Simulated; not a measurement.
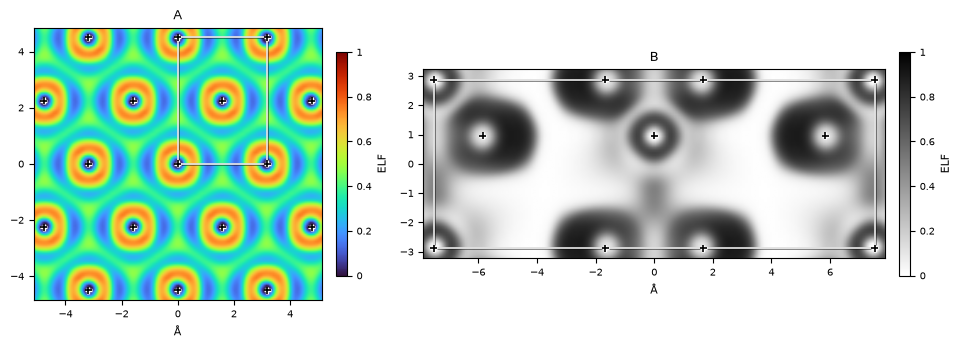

The ELF of 2 systems, each on a plane through atoms (crosses mark nuclei in the plane).

Theory: DFT PBE, scalar-relativistic, plane waves, PAW.

System 1: W, the (011̄) plane of the conventional cell. Space group Im-3m.

```
CELL_PARAMETERS angstrom
3.18356 0.00000 0.00000
0.00000 3.18356 0.00000
0.00000 0.00000 3.18356
ATOMIC_POSITIONS crystal
W 0.00000 0.00000 0.00000
W 0.50000 0.50000 0.50000
```

System 2: WSe2, the (110) plane of the conventional cell. Space group P6₃/mmc; a cell that goes back to a database of computed crystals (as listed there, or changed since), not necessarily the ambient phase.

```
W Se
1.0
     3.32099    0.00000    0.00000
    -1.66049    2.87606    0.00000
     0.00000    0.00000   15.04384
W Se
2 4
Direct
  0.66667 0.33333 0.75000
  0.33333 0.66667 0.25000
  0.33333 0.66667 0.86154
  0.66667 0.33333 0.36154
  0.33333 0.66667 0.63846
  0.66667 0.33333 0.13846
```

> Which map belongs to which system?

Panel A is system 1, W: the plane holds W. W–W (2.76 Å): the ELF is about 0.40 at the midpoint. Panel B is system 2, WSe2: the plane holds W and Se. W–Se (2.55 Å): the ELF is about 0.55 at the midpoint.

Cost: of two timed runs behind this (PBE cell relaxation), the shorter needed 2.5 s of wall time and the longer 85 s, on 2 to 4 threads of Arm Neoverse V1 or Arm Neoverse V2. Launch command of the longer: `dft run input.yaml --threads 2 --pin off --max-ram 5120MiB --backend cpu --events-out ev --progress --plain --runs-dir out`. The hosts were shared with other jobs. The program was a development build.
